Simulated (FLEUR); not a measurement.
**KTaO3: 7 runs along one coordinate**

System: KTaO3 (Pm-3m, 5 atoms in the cell).
Method: Kohn-Sham DFT of a periodic cell, PBE, all-electron, no spin polarisation (FLEUR MaX-R8.1 (later development tree)).

The 7 runs differ only in the geometry, by an even scaling of the cell at fixed fractional positions. The structure derives from an entry of the Crystallography Open Database.

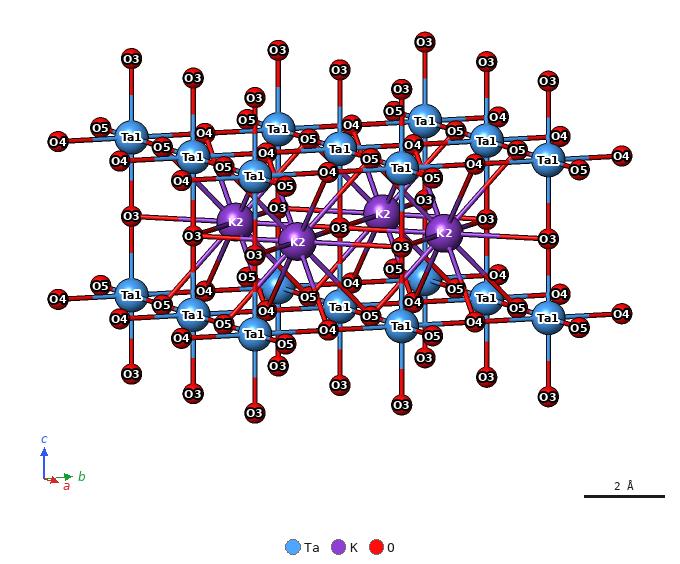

Figure 1. The structure of run 4 (ball-and-stick view of the cell of the calculation, repeated 2 × 2 × 1, seen slightly off an axis; bonded neighbours outside the cell are drawn too; atoms are numbered from 1 in the order of the input).

### Input of run 4
```
<?xml version="1.0" encoding="UTF-8" standalone="no"?>
<fleurInput fleurInputVersion="0.39">
   <comment>
      KTaO3                                                                                               
   </comment>
   <calculationSetup>
      <cutoffs Kmax="5.58" Gmax="17.3" GmaxXC="17.3" numbands="0"/>
      <scfLoop itmax="60" minDistance="0.00001" maxIterBroyd="15" imix="Anderson" alpha="0.05" precondParam="0.0" spinf="2.0" sdNocoIR="T"/>
      <coreElectrons ctail="T" frcor="F" kcrel="0" coretail_lmax="0"/>
      <xcFunctional name="pbe" relativisticCorrections="F"/>
      <magnetism jspins="1"/>
      <soc l_soc="F" theta="0.0" phi="0.0" spav="F"/>
      <expertModes spex="0" secvar="F"/>
      <geometryOptimization l_f="T" forcealpha="1.0" forcemix="BFGS" epsdisp="0.0005" epsforce="0.0002"/>
      <ldaU l_linMix="F" mixParam="0.05" spinf="1.0"/>
   </calculationSetup>
   <cell>
      <bzIntegration valenceElectrons="54.0" mode="hist" fermiSmearingEnergy="0.00183747">
         <kPointListSelection listName="default-1"/>
         <!-- k-points included here -->
         <xi:include xmlns:xi="http://www.w3.org/2001/XInclude" href="kpts.xml"> </xi:include>
      </bzIntegration>
      <!-- symmetry operations included here -->
      <xi:include xmlns:xi="http://www.w3.org/2001/XInclude" href="sym.xml"> </xi:include>
      <bulkLattice scale="1.0">
         <bravaisMatrix>
            <row-1>    7.5367947027421796     0.0000000000000000     0.0000000000000000</row-1>
            <row-2>    0.0000000000000000     7.5367947027421796     0.0000000000000000</row-2>
            <row-3>    0.0000000000000000     0.0000000000000000     7.5367947027421796</row-3>
         </bravaisMatrix>
      </bulkLattice>
   </cell>
   <atomSpecies>
      <species name="Tantalum (Ta)" element="Ta" atomicNumber="73">
         <mtSphere radius="2.09" gridPoints="715" logIncrement="0.018"/>
         <atomicCutoffs lmax="9" lnonsphr="7"/>
         <electronConfig flipSpins="F">
            <coreConfig>(1s1/2) (2s1/2) (2p1/2) (2p3/2) (3s1/2) (3p1/2) (3p3/2) (4s1/2) (3d3/2) (3d5/2) (4p1/2) (4p3/2) (4d3/2) (4d5/2)</coreConfig>
            <valenceConfig>(5s1/2) (5p1/2) (5p3/2) (6s1/2) (4f5/2) (4f7/2) (5d3/2) (5d5/2)</valenceConfig>
            <stateOccupation state="(5d3/2)" spinUp="0.600000" spinDown="0.600000"/>
            <stateOccupation state="(5d5/2)" spinUp="0.900000" spinDown="0.900000"/>
         </electronConfig>
         <energyParameters s="6" p="6" d="5" f="4"/>
         <lo type="SCLO" l="0" n="5" eDeriv="0"/>
         <lo type="SCLO" l="1" n="5" eDeriv="0"/>
         <lo type="SCLO" l="2" n="5" eDeriv="2"/>
         <lo type="SCLO" l="3" n="4" eDeriv="2"/>
      </species>
      <species name="Potassium (K)" element="K" atomicNumber="19">
         <mtSphere radius="2.66" gridPoints="879" logIncrement="0.014"/>
         <atomicCutoffs lmax="11" lnonsphr="8"/>
         <electronConfig flipSpins="F">
            <coreConfig>(1s1/2) (2s1/2) (2p1/2) (2p3/2)</coreConfig>
            <valenceConfig>(3s1/2) (3p1/2) (3p3/2) (4s1/2)</valenceConfig>
            <stateOccupation state="(4s1/2)" spinUp="0.500000" spinDown="0.500000"/>
         </electronConfig>
         <energyParameters s="4" p="3" d="3" f="4"/>
         <lo type="SCLO" l="0" n="3" eDeriv="0"/>
         <lo type="HELO" l="1" n="4" eDeriv="0"/>
         <lo type="HELO" l="1" n="4" eDeriv="1"/>
         <lo type="SCLO" l="2" n="3" eDeriv="2"/>
         <lo type="SCLO" l="3" n="4" eDeriv="2"/>
      </species>
      <species name="Oxygen (O)" element="O" atomicNumber="8">
         <mtSphere radius="1.29" gridPoints="441" logIncrement="0.024"/>
         <atomicCutoffs lmax="8" lnonsphr="6"/>
         <electronConfig flipSpins="F">
            <coreConfig>(1s1/2)</coreConfig>
            <valenceConfig>(2s1/2) (2p1/2) (2p3/2)</valenceConfig>
            <stateOccupation state="(2p1/2)" spinUp="0.666667" spinDown="0.666667"/>
            <stateOccupation state="(2p3/2)" spinUp="1.333333" spinDown="1.333333"/>
         </electronConfig>
         <energyParameters s="2" p="2" d="3" f="4"/>
         <lo type="SCLO" l="0" n="2" eDeriv="2"/>
         <lo type="SCLO" l="1" n="2" eDeriv="2"/>
         <lo type="SCLO" l="2" n="3" eDeriv="2"/>
      </species>
   </atomSpecies>
   <atomGroups>
      <atomGroup species="Tantalum (Ta)">
         <relPos label="                   1">.0000000000 .0000000000 .0000000000</relPos>
         <force calculate="T" relaxXYZ="TTT"/>
      </atomGroup>
      <atomGroup species="Potassium (K)">
         <relPos label="                   2">1.000/2.000 1.000/2.000 1.000/2.000</relPos>
         <force calculate="T" relaxXYZ="TTT"/>
      </atomGroup>
      <atomGroup species="Oxygen (O)">
         <relPos label="                   3">.0000000000 .0000000000 1.000/2.000</relPos>
         <relPos label="                   4">.0000000000 1.000/2.000 .0000000000</relPos>
         <relPos label="                   5">1.000/2.000 .0000000000 .0000000000</relPos>
         <force calculate="T" relaxXYZ="TTT"/>
      </atomGroup>
   </atomGroups>
   <output dos="F" band="F" slice="F">
      <checks vchk="F" cdinf="F"/>
      <bandDOS minEnergy="-.5*Htr" maxEnergy="0.5*Htr" sigma="0.015" storeEVData="T"/>
      <vacuumDOS vacdos="F" integ="F" star="F" nstars="0" locx1="0.0" locy1="0.0" locx2="0.0" locy2="0.0" nstm="0" tworkf="0.0"/>
      <unfoldingBand unfoldBand="F" supercellX="1" supercellY="1" supercellZ="1"/>
      <plotting iplot="0" polar="F">
         <plot TwoD="T" vec1="  1.0  0.0  0.0" vec2="  0.0  1.0  0.0" vec3="  0.0  0.0  1.0" zero="  0.0  0.0  0.0" file="plot"/>
      </plotting>
      <chargeDensitySlicing numkpt="0" minEigenval="0.0" maxEigenval="0.0" nnne="0" pallst="F"/>
      <specialOutput eonly="F"/>
      <moessbauerParams electricFieldGradient="T" isomerShift="T" coreHyperfine="T" valenceHyperfine="T"/>
      <magneticCircularDichroism mcd="F" energyLo="-10.0" energyUp="0.0"/>
   </output>
  <!-- We include the file relax.xml here to enable relaxations (see documentation) -->
  <xi:include xmlns:xi="http://www.w3.org/2001/XInclude" href="relax.xml"> <xi:fallback/> </xi:include>
</fleurInput>
```

Command:
```bash
inpgen -f crystal.txt -profile fastHighL; fleur_MPI
```

Lattice vectors (Å) and fractional positions of run 4:
```
   3.988300    0.000000    0.000000
   0.000000    3.988300    0.000000
   0.000000    0.000000    3.988300
Ta  0.000000  0.000000  0.000000
K   0.500000  0.500000  0.500000
O   0.000000  0.000000  0.500000
O   0.000000  0.500000  0.000000
O   0.500000  0.000000  0.000000
```

Run 6 has the same physical settings and fractional positions; its lattice vectors (Å) are:
```
   4.040784    0.000000    0.000000
   0.000000    4.040784    0.000000
   0.000000    0.000000    4.040784
```

### Results, with one run withheld

| run | volume per atom (Å³) | free energy per atom, from the lowest run given (meV) | gap on the mesh (eV) |
| --- | --- | --- | --- |
| 1 | 11.927 | 65.26 | 2.42 |
| 2 | 12.180 | 37.31 | 2.38 |
| 3 | 12.434 | 17.73 | 2.33 |
| 4 | 12.688 | 5.47 | 2.29 |
| 5 | 12.942 | 0.00 | 2.24 |
| 6 | 13.196 | ? | ? |
| 7 | 13.449 | 6.34 | 2.15 |

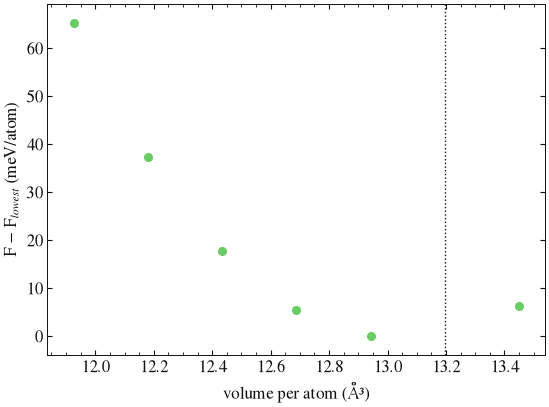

Figure 2. Free energy per atom of the runs given; the dotted line marks run 6.

Fit the runs given and predict run 6.

A cubic polynomial in V^(−2/3) (the Birch–Murnaghan form), fitted to the 6 runs given, misses them by at most 0.05 meV per atom. With x = V^(−2/3) − 0.18481 Å⁻², it reads F = 9.5093 + 4602.6 x + 5.342e+05 x² + 9.5245e+05 x³ (meV per atom). At run 6 it gives 0.50 meV per atom, and the run itself gives 0.41. The fit has its minimum at 13.045 Å³ per atom, where V d²F/dV² gives 185 GPa: the bulk modulus at this level, since symmetry fixes the shape and the positions. The gap on the mesh goes, without turning, from 2.42 eV in run 1 to 2.15 eV in run 7; run 6 has 2.20 eV. These are gaps of this functional on this mesh, which can miss the band edges; they aren't the measured gap.

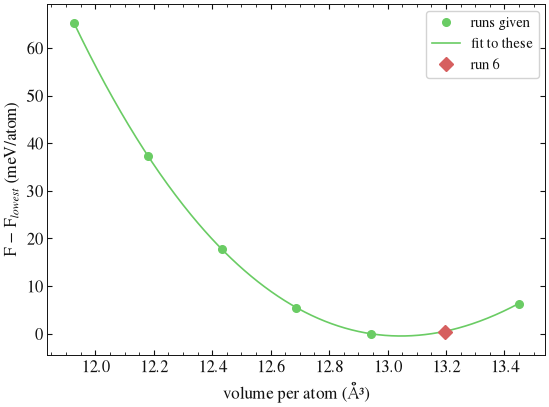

Figure 3. The fit and the withheld run.

### Output (run 6)
```
Welcome to FLEUR        (www.flapw.de)
      MaX-Release 8.1          (www.max-centre.eu)

 ========== k-point set info ==========
 Selected k-point list: default-1
 k-point list type: mesh
 7 x 7 x 7
 Number of k points: 20

 ------------Calculation Setup---------------------------
 Number of MPI-tasks      :            1
 Number of PE/node        :            1
 Number of OMP-threads    :            1
 Most efficient MPI parallelization for:
           1           2           4           5          10          20
 Additional eigenvalue parallelization possible
 Number of basis functions:         1509
 Approximate size of matrices (H+S) per k-point:         0.034 GB
 --------------------------------------------------------

 Iteration:     1   Distance:      28.31794317 me/bohr^3

 Iteration:     2   Distance:      23.81370326 me/bohr^3

 Iteration:     3   Distance:       7.70889892 me/bohr^3

 Iteration:     4   Distance:       9.04906302 me/bohr^3

 Iteration:     5   Distance:       4.15364363 me/bohr^3

 Iteration:     6   Distance:       1.65355101 me/bohr^3

 Iteration:     7   Distance:       0.48872570 me/bohr^3

 Iteration:     8   Distance:       0.14853759 me/bohr^3

 Iteration:     9   Distance:       0.13368836 me/bohr^3

 Iteration:    10   Distance:       0.02361083 me/bohr^3

 Iteration:    11   Distance:       0.00826567 me/bohr^3

 Iteration:    12   Distance:       0.01125399 me/bohr^3

 Iteration:    13   Distance:       0.00104727 me/bohr^3

 Iteration:    14   Distance:       0.00086826 me/bohr^3

 Iteration:    15   Distance:       0.00006918 me/bohr^3

 Iteration:    16   Distance:       0.00006408 me/bohr^3

 Iteration:    17   Distance:       0.00002621 me/bohr^3

 Iteration:    18   Distance:       0.00000764 me/bohr^3

 ********************************************************************
 Run finished successfully
 Stop message:
   all done
 ********************************************************************
```

Notes: Spin–orbit coupling is left out, which matters for Ta.

Wall times with 5 atoms in the input: PBE equation of state (6 runs), 5.6 to 6.7 min each; PBE single point, 7.3 min. They ran on one thread of Arm Neoverse V1. This isn't a like-for-like benchmark. The hosts were shared with other jobs, which can slow a run.
